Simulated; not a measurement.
Read the following structure.

```xyz
3
Lattice="3.7788 0.0000 0.0000 -1.8894 3.2725 0.0000 0.0000 0.0000 5.4979" Properties=species:S:1:pos:R:3 pbc="T T T"
Sn    0.0000    0.0000    0.0000
Se    0.0000    2.1817    1.5881
Se    1.8894    1.0908    3.9099
```

Q: Say what kind of structure these coordinates give.

A: The formula is SnSe$_{2}$. The symmetry is that of P-3m1 (No. 164), on a primitive hexagonal lattice. The prototype is cadmium iodide (CdI₂, 1T) type. The cell holds 3 atoms (1 Sn, 2 Se), Z = 1. Each Sn has six Se in an octahedral arrangement at 2.70 Å. Se is linked to three Sn in a trigonal pyramidal arrangement at 2.70 Å. The bonds build SnSe2 layers parallel to (001).

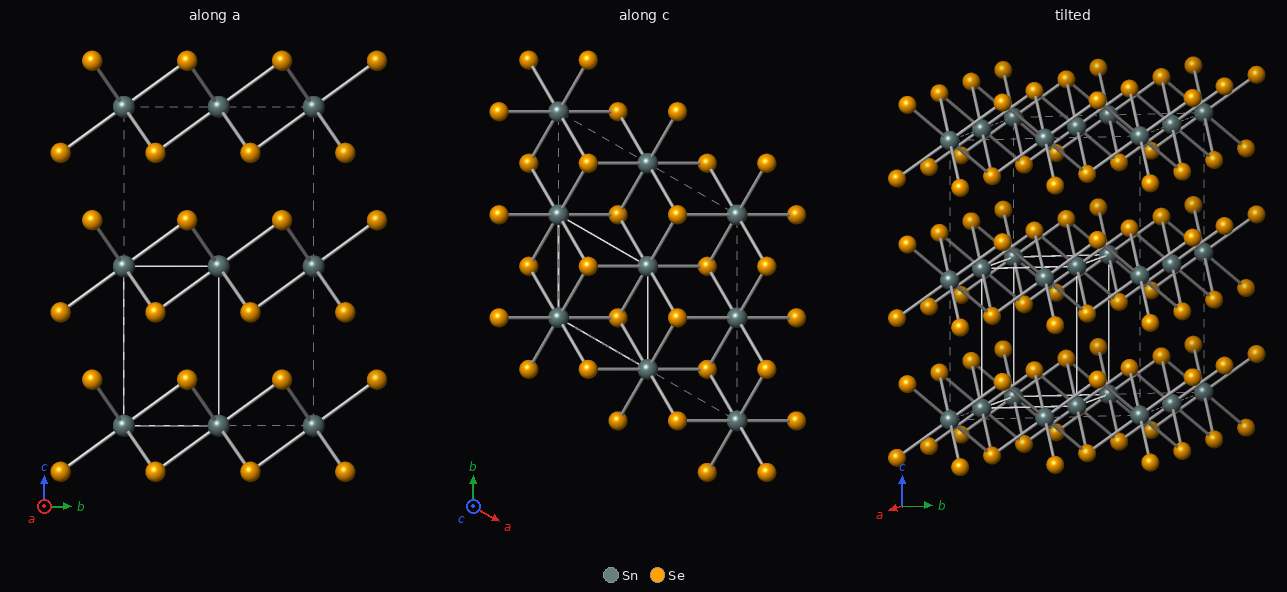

Crystal structure, ball-and-stick style, seen along the a axis, along the c axis and slightly off an axis. The solid frame is a single conventional unit cell within a 2×2×2 block. Some atoms of the next cells are drawn as well.

The cell started as a structure as deposited in the Crystallography Open Database. It was relaxed with DFT PBEsol, scalar-relativistic, plane waves, PAW under a constraint or pressure on the cell, so some stress remains.

At this level of theory the cell isn't at rest (compressed, at 5 GPa), so its distances can differ from those at equilibrium, the more so the softer the solid.

Time and hardware: the PBEsol cell relaxation behind this (3 atoms in its input) took 91 s on one thread of Intel Xeon Platinum 8259CL (Skylake/Cascade Lake), with a peak memory of 0.58 GiB. Launch command: `dft run input.yaml --threads 1 --pin off --max-ram 3072MiB --backend cpu --events-out ev --progress --plain --runs-dir out`. The host was shared, so the time is rough. The program was a development build.
